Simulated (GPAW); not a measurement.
GaAs, space group Imm2 (No. 44), a = 4.956 Å, b = 5.263 Å, c = 2.970 Å, α = 90.00°, β = 90.00°, γ = 90.00°

```
site  Wyckoff       x       y       z
  As       2a  0.0000  0.0000  0.9524
  Ga       2b  0.0000  0.5000  0.1021
```

Source: a cell listed in the Materials Project, as set up for an electronic-structure calculation.

Describe the coordination of Ga.

Answer. GaAs4: a strongly distorted see-saw (coordination number 4, S = 4.13; next best square plane, S = 8.1). Bonds: 2 × Ga–As 2.67 Å and 2 × Ga–As 2.69 Å. The next neighbour, not counted, lies at 2.97 Å.

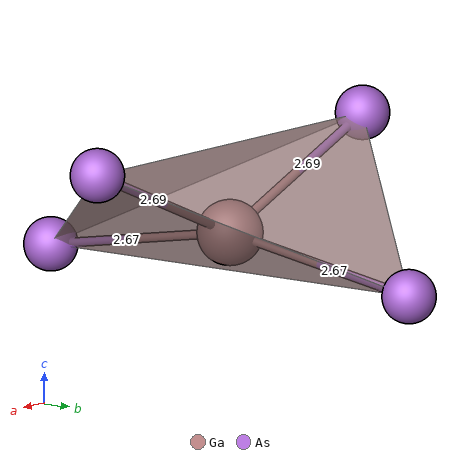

The polyhedron about Ga. Shape measures S are computed against regular polyhedra or, for capped shapes, the nearer of the equal-edge and equal-bond forms.

Cost: the PBE single point behind this (2 atoms in its input) took 42 s on one thread of Arm Neoverse V2. The host was shared with other jobs, which can slow a run.
